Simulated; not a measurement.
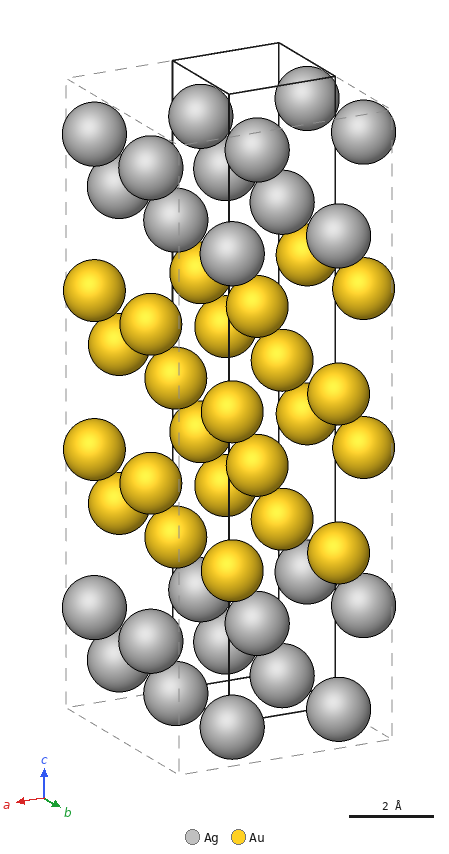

The crystal in a spheres-only representation, seen from a general direction. The solid frame is a single conventional unit cell within a 2×2×1 block. Cell: a = 2.901 Å, b = 2.901 Å, c = 15.985 Å, α = 90.00°, β = 90.00°, γ = 90.00°.

Formula: AgAu. Space group: P4/nmm (No. 129). Lattice: primitive tetragonal. The cell has 8 atoms, namely 4 Ag, 4 Au. Ag takes two kinds of site: 2c with eight Ag and four Au in a cuboctahedral arrangement (about 2.9 Å to Ag, 2.9 Å to Au); 2c with twelve Ag in a cuboctahedral arrangement at about 2.9 Å. Au takes two kinds of site: 2c with eight Au and four Ag in a cuboctahedral arrangement (about 2.9 Å to Au, 2.9 Å to Ag); 2c with twelve Au in a cuboctahedral arrangement at about 2.9 Å.

The structure comes from a structure based on an entry of the Crystallography Open Database. The geometry is the end of a relaxation with DFT PBEsol, scalar-relativistic, plane waves, PAW.

Timing: the PBEsol cell relaxation behind this (8 atoms in its input) took 95 s (wall time) on 2 threads of AMD EPYC 9R45 (Zen 5), with a peak memory of 1 GiB. The host was shared, so the time is rough. The program was a development build.
